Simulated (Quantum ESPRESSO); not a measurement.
## PtSe2: relaxation of cell and atoms (part 3 of 3)

The same run, continued: PtSe2 (P-3m1, 3 atoms in the cell); Kohn-Sham DFT of a periodic cell, LDA, PseudoDojo 0.4.1 SR LDA standard, no spin polarisation (Quantum ESPRESSO 7.5); cutoff 1170.09 eV, 8×8×5 k-mesh, fermi-dirac of 0.05 eV. The structure derives from an entry of the Crystallography Open Database.

Geometry of the input (Å; fractional positions):
```
3.7240  0.0000  0.0000
-1.8620  3.2251  0.0000
0.0000  0.0000  5.0620
Pt 0.0000  0.0000  0.0000
Se 0.6667  0.3333  0.7500
Se 0.3333  0.6667  0.2500
```

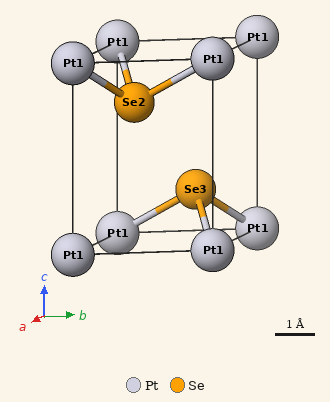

*The structure (ball-and-stick view of the cell of the calculation, seen slightly off an axis; atoms are numbered from 1 in the order of the input).*

### Log, continued
```
   -85.1599 -39.2492 -39.2460 -39.1491 -34.2369 -34.2366 -34.2360 -34.2353
   -34.2246 -34.2240 -34.2203 -34.2188 -34.2167 -34.2160  -0.8191   1.4370
     7.9204   8.4289   8.6114   9.3210  10.2719  10.9972  12.3292  12.4916
    13.0988  16.0956  16.3796  19.3813  20.6506  22.1325  22.7714  22.8942
    24.2335  24.4598

          k =-0.0000 0.2875 0.1567 (  5229 PWs)   bands (ev):

   -85.1599 -39.2492 -39.2460 -39.1492 -34.2374 -34.2365 -34.2361 -34.2352
   -34.2246 -34.2236 -34.2207 -34.2184 -34.2168 -34.2159  -0.6729   1.2349
     7.4719   8.3169   8.7618   9.3953  10.3860  11.0939  12.7540  12.9850
    14.3370  14.8425  15.3753  18.7113  20.0033  22.1326  23.7950  24.0554
    24.6709  25.5983

          k =-0.0000 0.2875 0.3134 (  5255 PWs)   bands (ev):

   -85.1599 -39.2492 -39.2460 -39.1492 -34.2373 -34.2367 -34.2361 -34.2352
   -34.2238 -34.2232 -34.2212 -34.2193 -34.2168 -34.2157  -0.2202   0.6116
     7.5277   8.3320   8.4182   9.9964  10.3087  11.1600  13.2341  13.2552
    13.6363  14.9517  15.0767  18.3843  20.3134  22.4854  23.9339  24.0966
    24.7647  25.4993

          k =-0.0000 0.4313 0.0000 (  5230 PWs)   bands (ev):

   -85.1599 -39.2525 -39.2469 -39.1490 -34.2374 -34.2363 -34.2355 -34.2354
   -34.2242 -34.2241 -34.2204 -34.2192 -34.2165 -34.2159  -0.1431   1.0623
     7.6533   8.7071   8.7717   9.6956  10.3204  10.7476  11.6724  11.7340
    12.1170  15.3691  16.9108  19.4448  20.9283  21.7697  22.0345  23.8047
    25.9211  26.1651

          k =-0.0000 0.4313 0.1567 (  5223 PWs)   bands (ev):

   -85.1599 -39.2525 -39.2469 -39.1490 -34.2374 -34.2370 -34.2355 -34.2352
   -34.2243 -34.2242 -34.2204 -34.2187 -34.2165 -34.2159  -0.1094   1.1128
     7.1642   8.1829   8.5102  10.1207  10.5887  10.9507  11.9476  12.1127
    13.2002  14.6931  15.9484  18.8873  19.6054  23.0657  23.4519  24.7638
    25.8012  26.6644

          k =-0.0000 0.4313 0.3134 (  5233 PWs)   bands (ev):

   -85.1599 -39.2525 -39.2469 -39.1490 -34.2372 -34.2370 -34.2358 -34.2351
   -34.2238 -34.2236 -34.2212 -34.2190 -34.2164 -34.2158   0.1275   0.8883
     6.9899   7.9131   8.4109  10.2656  10.6156  11.1306  11.7106  12.4596
    13.8616  15.0820  15.1631  18.6716  19.5336  23.3893  24.3965  25.1609
    26.1291  26.7559

          k = 0.0000-0.5751-0.0000 (  5228 PWs)   bands (ev):

   -85.1599 -39.2538 -39.2473 -39.1489 -34.2378 -34.2359 -34.2357 -34.2352
   -34.2245 -34.2240 -34.2201 -34.2194 -34.2165 -34.2159   0.4068   0.6733
     7.1312   8.7998   9.1869  10.4712  10.6335  10.6911  11.0865  11.1474
    11.5074  14.9980  17.1242  19.5946  20.6040  21.5129  21.7062  25.7465
    25.9236  27.3428

          k = 0.0000-0.5751 0.1567 (  5238 PWs)   bands (ev):

   -85.1599 -39.2538 -39.2473 -39.1489 -34.2375 -34.2365 -34.2354 -34.2353
   -34.2242 -34.2238 -34.2207 -34.2193 -34.2163 -34.2159   0.3724   0.7774
     6.9937   8.6405   8.6711  10.2285  10.8622  10.9536  11.1427  11.2413
    12.1033  15.6953  16.3679  18.8358  19.7992  22.7606  23.6165  24.8946
    25.7172  27.6316

          k = 0.0000-0.5751 0.3134 (  5218 PWs)   bands (ev):

   -85.1599 -39.2538 -39.2473 -39.1490 -34.2371 -34.2369 -34.2358 -34.2351
   -34.2236 -34.2233 -34.2220 -34.2192 -34.2161 -34.2158   0.3461   0.9216
     6.7237   8.2524   8.4452   9.8046  11.0263  11.0572  11.3310  11.6953
    13.1761  15.2925  16.1056  18.8953  19.6309  22.7946  24.6461  24.9624
    26.4029  27.9730

          k = 0.1245 0.2157 0.0000 (  5237 PWs)   bands (ev):

   -85.1600 -39.2482 -39.2458 -39.1492 -34.2371 -34.2366 -34.2360 -34.2352
   -34.2250 -34.2240 -34.2200 -34.2186 -34.2168 -34.2160  -0.9755   1.5260
     7.7403   8.3631   8.5080   9.7858  10.0701  11.1487  12.2466  12.5410
    14.2605  15.4022  16.4249  19.9274  19.9419  21.5724  22.8388  23.2749
    24.1634  24.6987

          k = 0.1245 0.2157 0.1567 (  5233 PWs)   bands (ev):

   -85.1600 -39.2482 -39.2458 -39.1492 -34.2372 -34.2364 -34.2361 -34.2353
   -34.2245 -34.2235 -34.2206 -34.2189 -34.2168 -34.2159  -0.7944   1.2078
     7.6207   8.3246   8.9483   9.6291  10.1433  11.2004  12.4746  12.7535
    13.6050  15.7472  16.1793  19.4679  20.2992  22.0043  22.0516  23.4184
    24.5886  25.4369

          k = 0.1245 0.2157 0.3134 (  5249 PWs)   bands (ev):

   -85.1600 -39.2481 -39.2458 -39.1493 -34.2372 -34.2366 -34.2359 -34.2354
   -34.2236 -34.2227 -34.2212 -34.2200 -34.2169 -34.2157  -0.2916   0.4985
     7.6395   8.2813   9.0635   9.8750  10.1265  11.2298  12.5498  13.2814
    13.6942  14.7600  16.0773  19.5069  20.3830  21.8554  22.7999  23.4435
    24.3372  25.7631

          k = 0.1245 0.3594 0.0000 (  5233 PWs)   bands (ev):

   -85.1599 -39.2511 -39.2471 -39.1490 -34.2370 -34.2366 -34.2360 -34.2351
   -34.2250 -34.2231 -34.2209 -34.2188 -34.2166 -34.2160  -0.3919   1.2240
     8.2259   8.3585   8.8343   9.0853   9.8898  10.9885  11.5153  12.0929
    13.5499  15.3659  16.2407  19.2705  21.1327  22.2283  22.4043  23.6065
    24.3953  26.0866

          k = 0.1245 0.3594 0.1567 (  5229 PWs)   bands (ev):

   -85.1599 -39.2511 -39.2471 -39.1490 -34.2371 -34.2369 -34.2358 -34.2352
   -34.2247 -34.2234 -34.2207 -34.2188 -34.2166 -34.2159  -0.2825   1.1288
     7.5974   8.1622   8.6141   9.6506  10.1894  11.0659  11.8522  12.5328
    13.8011  14.6564  15.8944  19.1725  20.6154  22.3066  22.4535  24.4787
    25.6194  26.1076

          k = 0.1245 0.3594 0.3134 (  5235 PWs)   bands (ev):

   -85.1599 -39.2511 -39.2471 -39.1491 -34.2373 -34.2366 -34.2359 -34.2354
   -34.2237 -34.2235 -34.2210 -34.2196 -34.2165 -34.2157   0.0724   0.7259
     7.4217   7.8537   8.6676   9.8859  10.3184  11.1642  12.3918  12.5928
    13.0411  14.9262  16.0330  19.0972  20.3309  22.6763  23.3383  24.7866
    24.9770  26.0640

          k = 0.1245 0.5032 0.0000 (  5220 PWs)   bands (ev):

   -85.1599 -39.2532 -39.2480 -39.1489 -34.2376 -34.2362 -34.2359 -34.2348
   -34.2254 -34.2229 -34.2207 -34.2188 -34.2165 -34.2160   0.2537   0.8545
     7.3398   8.5649   9.2146   9.5232  10.1282  11.0432  11.1475  11.5993
    12.6820  14.9227  16.2218  19.1166  20.9957  21.7228  23.3228  24.1666
    25.6167  28.1054

          k = 0.1245 0.5032 0.1567 (  5229 PWs)   bands (ev):

   -85.1599 -39.2532 -39.2480 -39.1489 -34.2375 -34.2367 -34.2356 -34.2349
   -34.2250 -34.2232 -34.2207 -34.2190 -34.2163 -34.2159   0.2351   0.9513
     7.1083   8.2016   8.8025  10.0521  10.2359  11.1193  11.2801  11.5716
    13.2974  14.7239  15.9777  19.3490  20.2798  22.2169  23.5930  24.9980
    26.0389  26.7823

          k = 0.1245 0.5032 0.3134 (  5220 PWs)   bands (ev):

   -85.1599 -39.2531 -39.2480 -39.1490 -34.2371 -34.2368 -34.2357 -34.2352
   -34.2238 -34.2233 -34.2215 -34.2196 -34.2162 -34.2157   0.3365   0.9234
     6.9371   7.9371   8.6638  10.0463  10.4100  11.1237  11.2179  11.8032
    12.9284  15.6474  16.2436  19.3075  19.9623  23.1833  23.6604  25.1874
    25.7417  26.3826

          k = 0.2490 0.4313 0.0000 (  5254 PWs)   bands (ev):

   -85.1599 -39.2522 -39.2489 -39.1489 -34.2374 -34.2365 -34.2362 -34.2346
   -34.2259 -34.2221 -34.2213 -34.2185 -34.2164 -34.2160   0.1634   0.9734
     7.6992   8.4219   8.6220   9.4384   9.7473  11.1234  11.5896  11.7960
    13.6900  14.7209  15.3292  18.6641  21.6878  22.1581  23.6869  23.9566
    25.0766  28.0008

          k = 0.2490 0.4313 0.1567 (  5227 PWs)   bands (ev):

   -85.1599 -39.2522 -39.2489 -39.1489 -34.2372 -34.2366 -34.2360 -34.2348
   -34.2253 -34.2225 -34.2212 -34.2191 -34.2163 -34.2159   0.2489   0.9186
     7.6443   8.1070   8.6281   9.5744   9.8806  11.1259  11.3440  12.1249
    12.9946  14.9186  16.0087  19.5196  21.5242  22.4346  22.6221  23.7753
    25.5570  27.4888

          k = 0.2490 0.4313 0.3134 (  5214 PWs)   bands (ev):

   -85.1599 -39.2522 -39.2489 -39.1490 -34.2371 -34.2363 -34.2358 -34.2355
   -34.2237 -34.2230 -34.2211 -34.2206 -34.2161 -34.2156   0.4543   0.7622
     7.4810   7.7298   8.9675   9.4713  10.0871  11.1192  11.3340  11.8697
    12.4020  15.8068  16.7858  20.3498  20.9893  22.1161  23.6152  23.9005
    24.5693  25.8913

          k = 0.2490 0.5751 0.0000 (  5228 PWs)   bands (ev):

   -85.1598 -39.2523 -39.2500 -39.1488 -34.2377 -34.2364 -34.2363 -34.2343
   -34.2263 -34.2219 -34.2213 -34.2183 -34.2163 -34.2161   0.5593   0.7398
     7.3091   8.3560   8.5459   9.6369   9.9431  10.8624  11.9288  12.2164
    13.1222  14.4521  14.9141  18.4745  21.6416  22.9799  23.1687  25.0436
    25.6644  27.5959

          k = 0.2490 0.5751 0.1567 (  5228 PWs)   bands (ev):

   -85.1598 -39.2523 -39.2500 -39.1489 -34.2374 -34.2365 -34.2361 -34.2346
   -34.2256 -34.2222 -34.2214 -34.2190 -34.2161 -34.2160   0.5750   0.7649
     7.4139   8.1588   8.4465   9.7088  10.0380  10.8565  11.4107  12.0076
    12.8128  14.9839  15.7285  19.3963  21.6328  22.6375  23.2185  24.7689
    25.2936  26.2320

          k = 0.2490 0.5751 0.3134 (  5209 PWs)   bands (ev):

   -85.1598 -39.2523 -39.2500 -39.1489 -34.2366 -34.2366 -34.2359 -34.2353
   -34.2239 -34.2225 -34.2218 -34.2206 -34.2159 -34.2157   0.6013   0.8059
     7.4560   7.9061   8.6542   9.5669  10.1512  10.6089  10.9905  11.9079
    12.1862  16.3036  16.8673  20.5761  21.2742  22.6782  22.8805  24.4416
    24.7920  25.5060

          k =-0.0000 0.1438-0.1567 (  5231 PWs)   bands (ev):

   -85.1600 -39.2460 -39.2450 -39.1494 -34.2374 -34.2369 -34.2354 -34.2353
   -34.2246 -34.2242 -34.2196 -34.2191 -34.2170 -34.2159  -1.1084   1.2723
     7.6303   8.2262   8.4719  10.3511  10.3628  11.6677  12.7343  12.8128
    13.8787  15.7295  16.6573  19.0769  20.1401  21.4479  21.8123  23.0518
    24.9463  25.6847

          k =-0.0000 0.1438-0.3134 (  5243 PWs)   bands (ev):

   -85.1600 -39.2460 -39.2450 -39.1494 -34.2371 -34.2369 -34.2355 -34.2354
   -34.2235 -34.2222 -34.2215 -34.2203 -34.2171 -34.2157  -0.5640   0.4033
     7.8467   8.2526   9.2578  10.2368  10.3258  11.6000  12.0607  12.7766
    14.2395  15.3158  16.7065  19.7399  20.4929  21.4474  21.6839  22.9200
    24.4455  24.8912

          k =-0.0000 0.2875-0.1567 (  5229 PWs)   bands (ev):

   -85.1599 -39.2492 -39.2460 -39.1492 -34.2368 -34.2363 -34.2360 -34.2356
   -34.2239 -34.2235 -34.2204 -34.2201 -34.2167 -34.2158  -0.6206   1.1022
     7.8294   8.5336   8.8995   9.6705  10.0888  11.1426  12.0101  12.4275
    12.4339  16.5889  16.7328  19.9327  20.9445  21.4265  22.2253  22.8933
    24.2651  25.0361

          k =-0.0000 0.2875-0.3134 (  5255 PWs)   bands (ev):

   -85.1599 -39.2492 -39.2460 -39.1492 -34.2368 -34.2367 -34.2360 -34.2354
   -34.2234 -34.2226 -34.2209 -34.2209 -34.2168 -34.2157  -0.1174   0.4644
     7.6228   8.4611   8.7193  10.0416  10.1357  11.1883  12.5607  12.7603
    12.7904  15.7613  15.9824  19.3403  20.6320  22.3774  22.9344  23.8454
    24.0373  25.1990

          k =-0.0000 0.4313-0.1567 (  5223 PWs)   bands (ev):

   -85.1599 -39.2525 -39.2469 -39.1490 -34.2370 -34.2361 -34.2358 -34.2356
   -34.2235 -34.2234 -34.2213 -34.2200 -34.2164 -34.2158   0.0618   0.8230
     7.6906   8.7077   8.8263   9.6645  10.2366  10.7537  11.3801  11.8386
    11.9360  16.6040  16.6083  19.0847  20.3448  22.6749  23.1539  23.9070
    24.4438  26.3391

          k =-0.0000 0.4313-0.3134 (  5233 PWs)   bands (ev):

   -85.1599 -39.2525 -39.2469 -39.1490 -34.2368 -34.2366 -34.2363 -34.2353
   -34.2232 -34.2229 -34.2221 -34.2199 -34.2163 -34.2157   0.4106   0.5300
     7.3146   8.1102   8.5071  10.0292  10.4528  11.1832  11.3097  12.2795
    12.9160  15.5137  16.2341  19.1048  20.1697  22.6883  24.2271  24.3549
    25.3836  26.4405

          k =-0.1245 0.3594-0.1567 (  5229 PWs)   bands (ev):

   -85.1599 -39.2511 -39.2471 -39.1490 -34.2367 -34.2366 -34.2359 -34.2354
   -34.2244 -34.2229 -34.2211 -34.2196 -34.2165 -34.2158  -0.2169   0.9981
     7.9878   8.3751   8.7963   9.5328   9.8481  11.0703  11.4091  12.2316
    12.8341  15.7188  16.6451  19.8345  21.0024  21.5284  22.7271  23.6182
    24.3665  26.4011

          k =-0.1245 0.3594-0.3134 (  5235 PWs)   bands (ev):

   -85.1599 -39.2511 -39.2471 -39.1491 -34.2371 -34.2364 -34.2360 -34.2355
   -34.2233 -34.2232 -34.2210 -34.2205 -34.2165 -34.2157   0.2011   0.5580
     7.6118   7.9119   8.9020   9.6934  10.1903  11.1992  11.7919  12.4781
    13.0667  14.9343  16.6366  19.8807  20.3527  22.6994  22.9236  23.9542
    24.2908  26.7288

          k =-0.1245 0.5032-0.1567 (  5229 PWs)   bands (ev):

   -85.1599 -39.2532 -39.2480 -39.1489 -34.2373 -34.2364 -34.2358 -34.2351
   -34.2248 -34.2227 -34.2213 -34.2194 -34.2163 -34.2159   0.4043   0.7271
     7.3464   8.4331   9.2567   9.3038  10.1140  10.9589  11.1492  11.7299
    12.5989  15.4318  16.3601  19.4546  20.4972  22.1658  23.8840  24.5189
    24.6203  27.3836

          k =-0.1245 0.5032-0.3134 (  5220 PWs)   bands (ev):

   -85.1599 -39.2531 -39.2480 -39.1490 -34.2370 -34.2366 -34.2359 -34.2353
   -34.2236 -34.2227 -34.2222 -34.2198 -34.2161 -34.2157   0.4705   0.7533
     7.0836   8.0383   8.8615   9.6088  10.3038  11.0387  11.1656  12.0830
    12.6913  15.3611  16.8567  19.5171  20.2795  22.6420  23.9763  24.5209
    24.9415  26.9241

     the Fermi energy is    14.5411 ev

!    total energy              =    -746.19410532 Ry
     estimated scf accuracy    <          5.3E-13 Ry
     smearing contrib. (-TS)   =      -0.00026950 Ry
     internal energy E=F+TS    =    -746.19383583 Ry

     The total energy is F=E-TS. E is the sum of the following terms:
     one-electron contribution =    -331.37035595 Ry
     hartree contribution      =     183.50029802 Ry
     xc contribution           =    -142.82822368 Ry
     ewald contribution        =    -455.49555422 Ry

     convergence has been achieved in  11 iterations

     Forces acting on atoms (cartesian axes, Ry/au):

     atom    1 type  1   force =     0.00000000    0.00000000    0.00000000
     atom    2 type  2   force =     0.00000000    0.00000000    0.00000696
     atom    3 type  2   force =    -0.00000000   -0.00000000   -0.00000696

     Total force =     0.000010     Total SCF correction =     0.000003
     SCF correction compared to forces is large: reduce conv_thr to get better values

     Computing stress (Cartesian axis) and pressure

          total   stress  (Ry/bohr**3)                   (kbar)     P=       -0.09
  -0.00000068  -0.00000000  -0.00000000           -0.10       -0.00       -0.00
  -0.00000000  -0.00000068  -0.00000000           -0.00       -0.10       -0.00
   0.00000000   0.00000000  -0.00000047            0.00        0.00       -0.07

=------------------------------------------------------------------------------=
   JOB DONE.
=------------------------------------------------------------------------------=
```

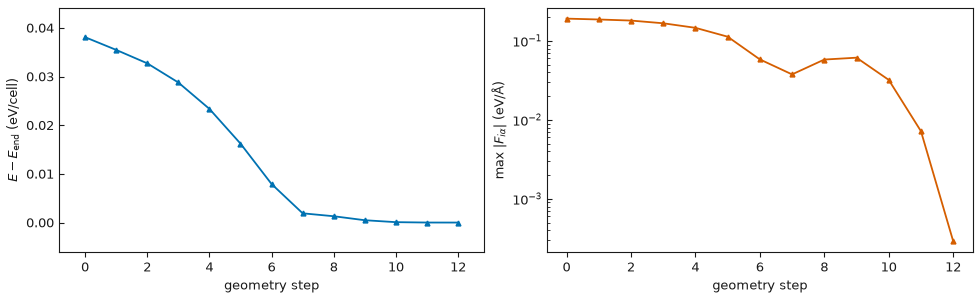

*Progress of the relaxation, step by step (steps are counted from 0).*

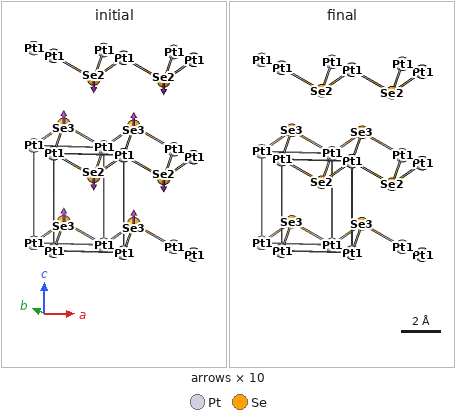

*Before (left) and after (right) the relaxation, at one scale (ball-and-stick view of the cell of the calculation, repeated 2 × 1 × 2, seen slightly off an axis). The pink arrows give the displacements (without the part carried along by the change of the cell), magnified 10 times.*

The largest moves relative to the cell, 0.075 Å, are those of Se2 and Se3. Pt stays in place. The volume changes by −5.4 %, with a = b 3.724 → 3.739 Å (+0.4 %), c 5.062 → 4.753 Å (−6.1 %). Among the contacts that change: Pt1–Se2 2.495 → 2.501 Å. The space group stays P-3m1 (No. 164). The energy falls by 38.1 meV per cell of the calculation in 12 geometry steps. The largest force component goes from 0.19 to 0.00029 eV/Å. (Atoms are counted from 1 in the order of the input.)

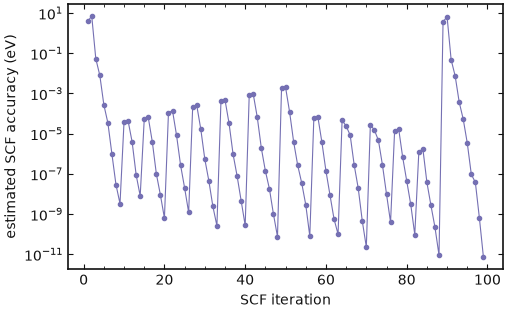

*Convergence of the self-consistent field: estimated SCF accuracy against the iteration.*

The field takes 99 iterations in all.

### Results in brief

- outcome: converged
- space group (tolerance 0.01 Å): P-3m1 (164)
- electrons treated: 50
- free energy: −10152.4880 eV
- Fermi energy: 14.541 eV
- gap on the k-point mesh: none (metallic)
- pressure: −0.01 GPa
- final volume: 57.54 Å³
- largest force (length of the vector) at the end: under 0.001 eV/Å
- final cell: a = 3.739 Å, b = 3.739 Å, c = 4.753 Å, α = 90.00°, β = 90.00°, γ = 120.00°
- wall time: 16 min
- peak memory: 0.22 GiB

### Remarks

Notes on the run: SCF correction compared to forces is large. Spin–orbit coupling is left out, which matters for Pt.

Hardware: one thread of Intel Xeon Platinum 8488C (Sapphire Rapids). The host was shared with other jobs.
